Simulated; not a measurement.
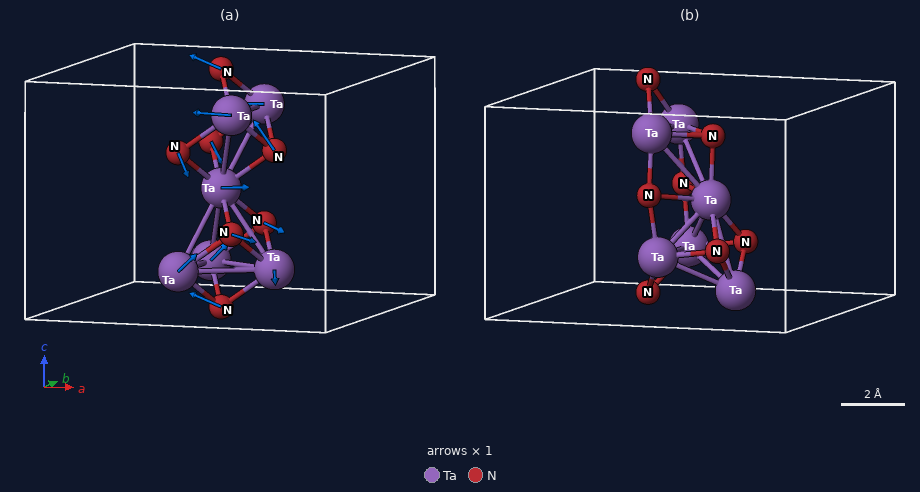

The structure of a wire of composition TaN before (left) and after (right) a relaxation, at one scale. The blue arrows give the displacements (the part carried along by the change of the cell is left out), at their true length.

Style: ball-and-stick. Shown: the cell of the calculation, with the vacuum cut short, slightly off an axis.

Case: wire along [1 1 1], 12 atoms a period.

Computed with DFT PBE, scalar-relativistic, plane waves, PAW. Set-up: plane-wave cutoff 420 eV; k-point mesh 1 × 1 × 7; occupations gaussian; smearing width 0.05 eV; no spin polarisation; cell relaxed at fixed a, b, alpha, beta, gamma; force threshold 0.02 eV/Å; at most 45 steps.

Question: Summarise the run.

Answer: Over 26 accepted moves (32 points after the start) the energy falls by 12.748 eV per cell of the calculation. The largest force component goes from 5.4 to 0.0086 eV/Å. The line search rejected the trial steps at points 9, 11, 24, 26 of the run, counted from 0. The SCF was repeated twice at an unchanged geometry on a basis and grid sized afresh for the cell, which shifted the energy by 17.6 meV per cell of the calculation at most. The largest moves relative to the centre of the atoms, 1.47 Å, are those of Ta atoms. Largest moves by element: Ta 1.47 Å, N 1.22 Å. Along the periodic axis the drawn cell goes c 7.651 → 6.843 Å (−10.6 %). Some distances before and after: N–Ta 3.825 → 2.020 Å, N–Ta 3.825 → 2.053 Å, N–Ta 2.209 → 2.970 Å, Ta–Ta 3.123 → 2.573 Å. New near contacts form, among them: N–Ta (3.83 → 2.02 Å), N–Ta (3.83 → 2.05 Å). Near contacts open, among them: N–Ta (2.21 → 2.97 Å). Bond angles that change, for instance: Ta–N–Ta 180.0° → 139.9°, N–Ta–N 90.0° → 115.5°, Ta–N–Ta 90.0° → 75.4°. The run took 4 min on 4 threads of Intel(R) Xeon(R) 6975P-C (Granite Rapids) (shared host), peak memory 1.8 GiB.
